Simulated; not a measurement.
The structure in question:

```cif
data_structure
_symmetry_space_group_name_H-M 'F m m m'
_symmetry_Int_Tables_number 69
_cell_length_a 3.3918
_cell_length_b 5.8749
_cell_length_c 9.2473
_cell_angle_alpha 90.000
_cell_angle_beta 90.000
_cell_angle_gamma 90.000
_cell_volume 184.27
loop_
_atom_site_label
_atom_site_type_symbol
_atom_site_symmetry_multiplicity
_atom_site_Wyckoff_symbol
_atom_site_fract_x
_atom_site_fract_y
_atom_site_fract_z
_atom_site_occupancy
Ge1 Ge 8 h 0.50000 0.66667 0.00000 1
```

### Describe what this structure looks like.

The element is germanium. Its lattice is face-centred orthorhombic, its space group Fmmm (No. 69). The cell holds eight atoms. The neighbours of Ge are three Ge in a trigonal planar arrangement at 1.96 Å. The contacts within bonding distance build Ge layers parallel to (001).

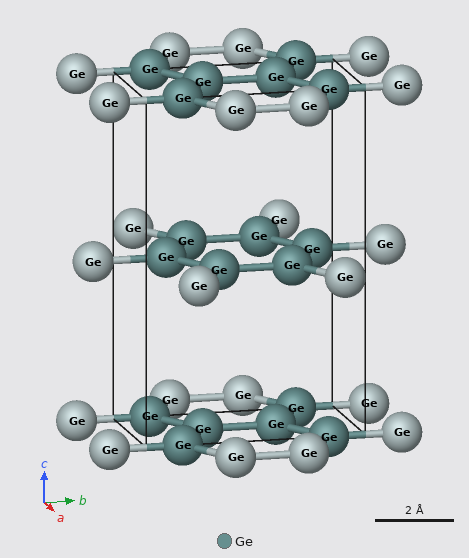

Crystal structure, ball-and-stick style, seen slightly off an axis. Atoms at the boundary of the conventional unit cell (the box) are drawn once for each face, edge or corner they touch. Neighbours across the faces are drawn wherever a bond reaches them, in fainter colours. Colours: germanium teal.

The model was built from a structure as deposited in the Crystallography Open Database, with elements exchanged, so it need not be a known form of the compound. The cell was then strained or its atoms displaced on purpose. The program was used for an electronic-structure calculation on it.

At this level of theory the cell isn't at rest (compressed, at 67 GPa), so its distances can differ from those at equilibrium, the more so the softer the solid.

The PBE single point behind this (2 atoms in its input) took 7.7 s (wall time) on one thread (processor not recorded). The program was a development build.
